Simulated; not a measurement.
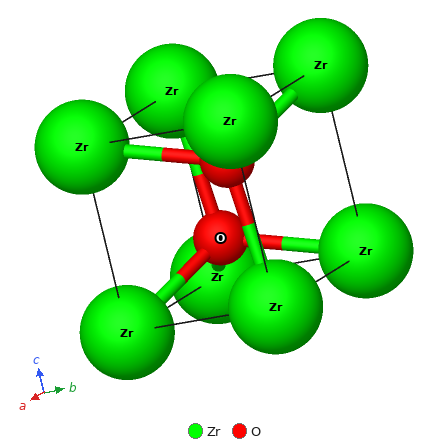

System: ZrO₂, space group Fm-3m (No. 225). The picture shows the cell.

The given structure:
```xyz
3
Lattice="0.0000 2.5451 2.5451 2.5451 0.0000 2.5451 2.5451 2.5451 0.0000" Properties=species:S:1:pos:R:3 pbc="T T T"
Zr    0.0000    0.0000    0.0000
O     3.8176    3.8176    3.8176
O     1.2725    1.2725    1.2725
```

How it was computed, with an electronic-structure code: Born effective charges by linear response at the zone centre, in units of the proton charge, Cartesian axes of the given cell; plane-wave DFT, no spin polarisation. Level: LDA.

- k mesh: 9×9×9
- occupations: fixed
- potentials: built-in PAW
- wave cutoff: 420 eV
- density cutoff: 1680 eV
- program settings: xc grid level 2, xc grid task field_response

Predict the mean Born effective charge of each atom. The cases: Zr; O 1; O 2.

The largest in size is that of Zr, 5.73 e, and the charges add up to 0.00 e. The charges are isotropic.

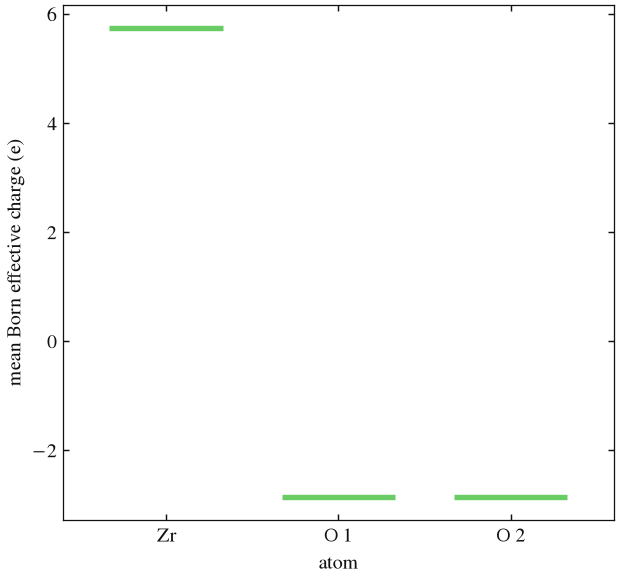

The run behind this (3 atoms in its input) needed 7.2 s (wall time) on 2 threads of Arm Neoverse V1, with a peak memory of 0.39 GiB. The command was `dft run input.yaml --threads 2 --pin off --max-ram 5632MiB --backend cpu --events-out ev --progress --plain --runs-dir out`. The host was shared, and the program was a development build.
